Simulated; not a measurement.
System: TiCo, space group Pm-3m (No. 221).

Structure:
```cif
data_structure
_symmetry_space_group_name_H-M 'P 1'
_symmetry_Int_Tables_number 1
_cell_length_a 2.9852
_cell_length_b 2.9852
_cell_length_c 2.9852
_cell_angle_alpha 90.000
_cell_angle_beta 90.000
_cell_angle_gamma 90.000
_cell_volume 26.60
loop_
_atom_site_label
_atom_site_type_symbol
_atom_site_fract_x
_atom_site_fract_y
_atom_site_fract_z
_atom_site_occupancy
Ti1 Ti 0.00000 0.00000 0.00000 1
Co1 Co 0.50000 0.50000 0.50000 1
```

Computed with an electronic-structure code: third-order Birch-Murnaghan fit to density functional energies at scaled volumes of the given relaxed cell, shape and atoms relaxed at each volume (as far as symmetry leaves them free); energies count from the fitted minimum; plane waves with PAW datasets, Γ-centred k mesh. Level: PBE, collinear spin. The state reached is ferromagnetic.

- wave cutoff: 420 eV
- k mesh: 18×18×18
- occupations: Gaussian
- smearing width: 0.1 eV

What does the calculation give for the energy above the minimum and pressure against volume? The volume takes the values 11.705, 12.104, 12.503, 12.902, 13.301, 13.700, 14.099, 14.631 Å³/atom.

A third-order Birch–Murnaghan fit gives V0 = 13.30 Å³/atom, B0 = 166 GPa and B′ = 4.1. The energy above the minimum is 123.1 meV/atom at volume 11.705 Å³/atom and 58.4 meV/atom at 14.631 Å³/atom; the lowest computed point is at volume 13.301 Å³/atom (−0.1 meV/atom), and no other minimum shows. The pressure falls from 27.19 GPa at volume 11.705 Å³/atom to −12.91 GPa at 14.631 Å³/atom, and changes sign near 13.30 Å³/atom. The solid is metallic at every point.

| volume (Å³/atom) | energy above the minimum (meV/atom) | pressure (GPa) |
| --- | --- | --- |
| 11.705 | 123.1 | 27.19 |
| 12.104 | 65.5 | 18.88 |
| 12.503 | 27.5 | 11.64 |
| 12.902 | 6.5 | 5.38 |
| 13.301 | −0.1 | −0.01 |
| 13.700 | 5.9 | −4.62 |
| 14.099 | 22.5 | −8.56 |
| 14.631 | 58.4 | −12.91 |

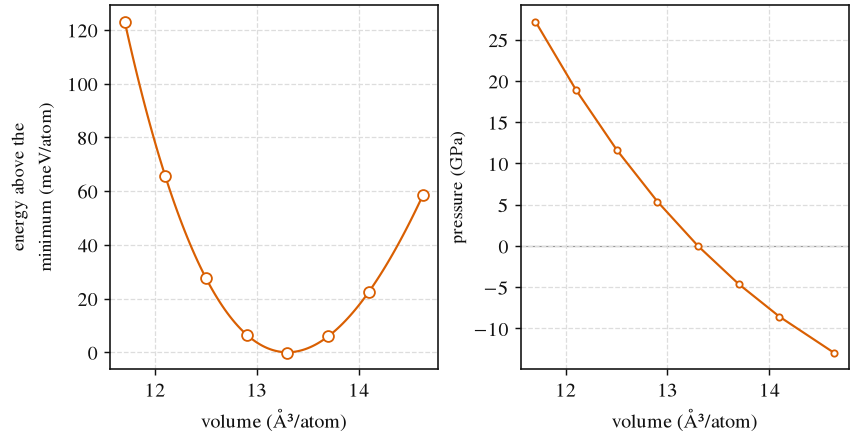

Wall-clock times with 2 atoms in the input, where recorded: PBE single point (7 runs), 20 to 25 s each; PBE cell relaxation, 54 s. They ran on one thread of Arm Neoverse V2. Launch command: `dft run input.yaml --threads 1 --pin off --max-ram 2560MiB --backend cpu --events-out ev --progress --plain --runs-dir out`. The times give a sense of scale, and aren't a controlled comparison. The hosts were shared, and the program was a development build.
